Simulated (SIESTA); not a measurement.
**Energy of Ho along an even scaling of the cell**

System: Ho (Im-3m, 1 atom in the cell).
Method: Kohn-Sham DFT of a periodic cell, PBE, PseudoDojo 3+ lanthanides (4f in the core), converted to PSML, spin-polarised (SIESTA 5.4.2).

The 7 runs differ only in the geometry, by an even scaling of the cell at fixed fractional positions. The structure derives from a Materials Project entry.

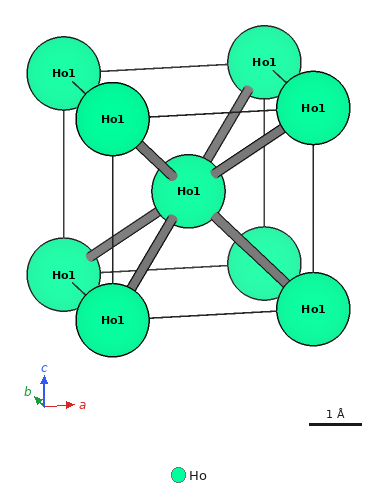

Figure 1. The structure of run 4 (ball-and-stick view of the cell 2 times as large as that of the calculation, set on its symmetry axes, seen slightly off an axis; atoms are numbered from 1 in the order of the input).

**Input of run 4**
```
SystemName                      Ho
SystemLabel                     Ho
NumberOfSpecies                 1
NumberOfAtoms                   1
%block ChemicalSpeciesLabel
  1  67 Ho
%endblock ChemicalSpeciesLabel

LatticeConstant                 1.0 Ang
%block LatticeVectors
    -1.9905175072     1.9905175072     1.9905175072
     1.9905175072    -1.9905175072     1.9905175072
     1.9905175072     1.9905175072    -1.9905175072
%endblock LatticeVectors
AtomicCoordinatesFormat         Fractional
%block AtomicCoordinatesAndAtomicSpecies
     0.0000000000     0.0000000000     0.0000000000  1  Ho
%endblock AtomicCoordinatesAndAtomicSpecies

%block kgrid.MonkhorstPack
    9   0   0  0.0
    0   9   0  0.0
    0   0   9  0.0
%endblock kgrid.MonkhorstPack
XC.Functional                   GGA
XC.Authors                      PBE
PAO.BasisSize                   DZP
PAO.EnergyShift                 0.002 Ry
Mesh.Cutoff                     800 Ry
Spin                            polarized
%block DM.InitSpin
    1   4.000
%endblock DM.InitSpin
OccupationFunction              FD
ElectronicTemperature           0.05 eV
MaxSCFIterations                200
SCF.MustConverge                false
SCF.Mixer.Method                Pulay
SCF.Mixer.Weight                0.1
SCF.Mixer.History               10
SCF.DM.Tolerance                5.0e-05
SCF.H.Tolerance                 1.0e-03 eV
WriteForces                     true
Charge.Mulliken                 end
%block SyntheticAtoms
  1
  6 6 5 5
  2.0 0.0 1.0 0.0
%endblock SyntheticAtoms
```

Command:
```bash
siesta < Ho.fdf > Ho.out 2>&1
```

Lattice vectors (Å) and fractional positions of run 4:
```
  -1.990518    1.990518    1.990518
   1.990518   -1.990518    1.990518
   1.990518    1.990518   -1.990518
Ho  0.000000  0.000000  0.000000
```

Run 3 differs from it as follows:
```diff
-    -1.9905175072     1.9905175072     1.9905175072
-     1.9905175072    -1.9905175072     1.9905175072
-     1.9905175072     1.9905175072    -1.9905175072
+    -1.9771579268     1.9771579268     1.9771579268
+     1.9771579268    -1.9771579268     1.9771579268
+     1.9771579268     1.9771579268    -1.9771579268
```

**Results, with one run withheld**

```tsv
run	volume per atom (Å³)	free energy per atom, from the lowest run given (meV)	pressure (GPa)
1	29.654	6.31	2.11
2	30.285	0.16	1.02
3	30.916	?	?
4	31.547	0.00	−0.86
5	32.178	5.05	−1.69
6	32.809	13.25	−2.44
7	33.440	24.16	−3.08
```

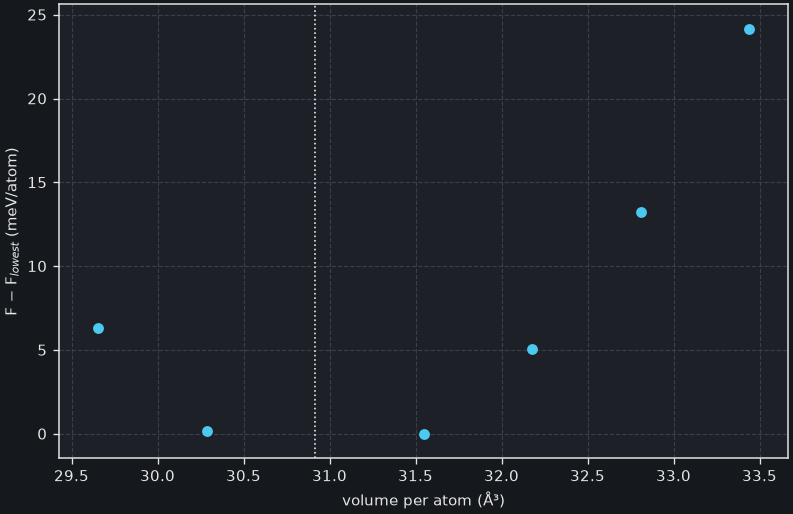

Figure 2. Free energy per atom of the runs given; the dotted line marks run 3.

Fit the runs given and predict run 3.

A cubic polynomial in V^(−2/3) (the Birch–Murnaghan form), fitted to the 6 runs given, misses them by at most 0.04 meV per atom. With x = V^(−2/3) − 0.10004 Å⁻², it reads F = 0.28772 − 2853.4 x + 9.7594e+05 x² + 2.8826e+05 x³ (meV per atom). At run 3 it gives −1.80 meV per atom, and the run itself gives −1.80. The slope of the fit gives a pressure −dF/dV of 0.01 GPa there, and the run prints 0.00 GPa. The fit has its minimum at 30.924 Å³ per atom, where V d²F/dV² gives 46.4 GPa: the bulk modulus at this level, since symmetry fixes the shape and the positions.

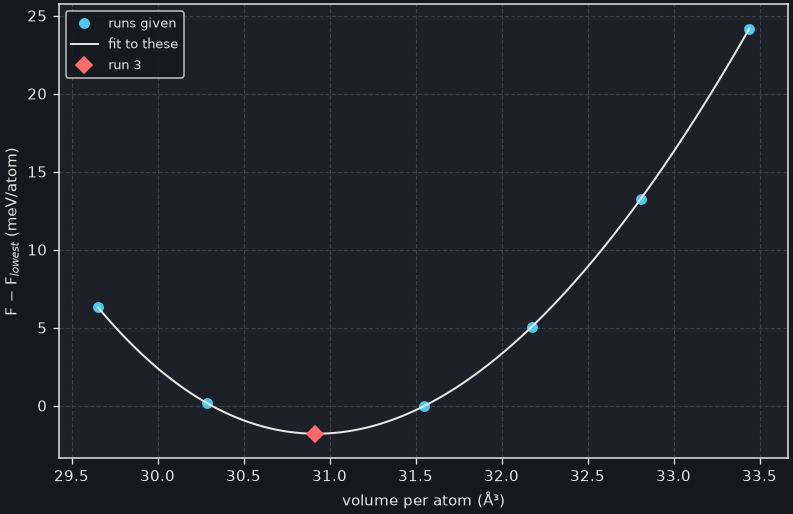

Figure 3. The fit and the withheld run.

**Some lines of the output (run 3)**
```
[...]
outcell: Cell volume (Ang**3)        :     30.9161
stepf: Fermi-Dirac step function
siesta: Etot    =     -1200.911719
siesta: FreeEng =     -1200.924467
        iscf     Eharris(eV)        E_KS(eV)     FreeEng(eV)     dDmax    Ef(eV) dHmax(eV)
siesta: E_KS(eV) =            -1201.0399
siesta: E_KS - E_eggbox =     -1201.0399
siesta: Etot    =     -1201.039881
siesta: FreeEng =     -1201.060680
siesta:         Fermi =      -4.040771
siesta: Cell volume =         30.916055 Ang**3
    Orbital volume contribution        =           2.180548 eV
```

Notes: Points of doubt noted for this run: mulliken charges of long orbitals; trivalent lanthanide file without f moment. With a small basis of atomic orbitals these values can differ much from converged plane-wave results.

Run times: 7 timed runs behind this (PBE single point) took 2.6 to 3.9 min of wall time each (median 3.6 min), on one thread of Arm Neoverse V1. The hosts were shared, so the times are rough.
